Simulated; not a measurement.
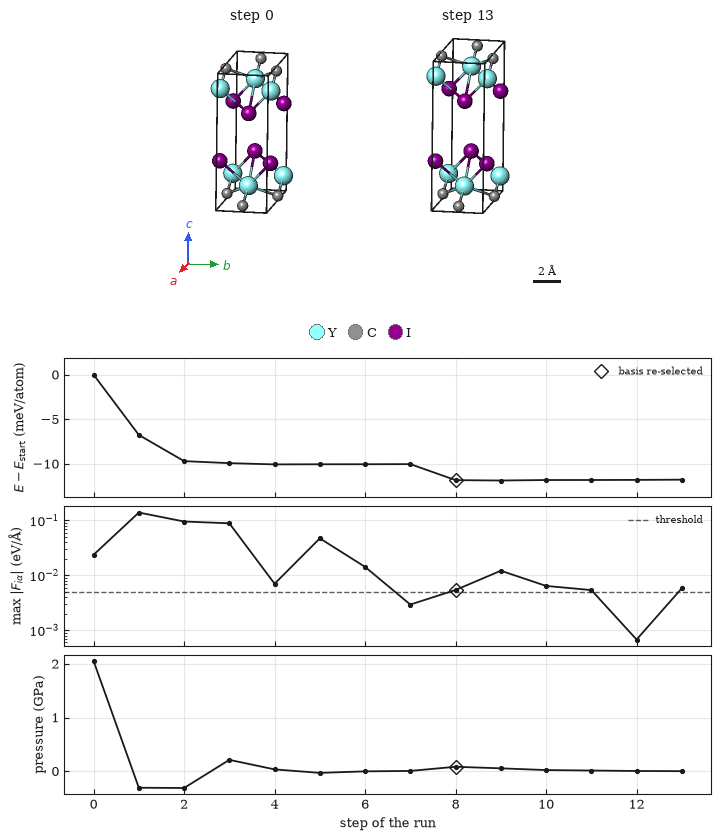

First and last geometry of a relaxation of solid YCI (set up in C2/m), with the history of the run. Style: ball-and-stick. Shown: the conventional cell (2 times the calculation's cell), slightly off an axis. Lengths and directions refer to the drawn axes.

Case: relaxed again under DFT PBE, scalar-relativistic, plane waves, PAW.

Computed with DFT PBE, scalar-relativistic, plane waves, PAW. (plane-wave cutoff 420 eV; k-point mesh 10 × 10 × 4; occupations gaussian; smearing width 0.1 eV; no spin polarisation; cell and atoms relaxed; force threshold 0.005 eV/Å; at most 50 steps)

Did the run converge, and what did it change?

Answer. The run was cut off at its time limit before it had confirmed the relaxation, so the last structure need not be the relaxed one. After 12 accepted moves (13 points after the start) the energy has fallen by 11.8 meV per atom. Largest force component: 0.024 eV/Å at the start, 0.0058 eV/Å at the end. Pressure: 2.05 GPa at the start and 0.00 GPa at the end. The SCF was repeated once at an unchanged geometry on a basis and grid sized afresh for the cell, which shifted the energy by 1.8 meV per atom at most. The largest moves relative to the cell, 0.32 Å, are those of I atoms. By element the largest moves are I 0.32 Å, Y 0.14 Å, C 0.05 Å. Cell: a 7.207 → 7.334 Å (+1.8 %), b 3.860 → 3.912 Å (+1.4 %), c 10.383 → 11.335 Å (+9.2 %), β 93.8° → 93.4°. Volume +12.6 %. Some distances before and after: C–Y 2.673 → 2.727 Å, I–Y 3.203 → 3.246 Å, Y–Y 3.349 → 3.384 Å, I–Y 3.079 → 3.108 Å. Bond angles that change, for instance: Y–C–C 78.3° → 80.5°. The space group stays C2/m (No. 12). The run took of the order of 7 core-minutes on a shared host.

```csv
step,"E − E(0), meV/atom","largest force component, eV/Å","pressure, GPa","volume, Å³/atom",note
0,0.00,0.0237,2.05,24.016,
1,-6.76,0.1393,-0.31,26.322,
2,-9.69,0.0956,-0.31,26.172,
3,-9.92,0.0887,0.21,26.192,
4,-10.06,0.0070,0.03,26.268,
5,-10.05,0.0472,-0.03,26.326,
6,-10.04,0.0142,0.00,26.371,
7,-10.03,0.0029,0.01,26.415,
8,-11.83,0.0054,0.08,26.415,"same geometry, new basis"
9,-11.87,0.0121,0.05,26.757,
10,-11.81,0.0064,0.02,26.962,
11,-11.81,0.0054,0.01,26.967,
12,-11.80,0.0007,0.00,26.999,
13,-11.77,0.0058,0.00,27.052,
```
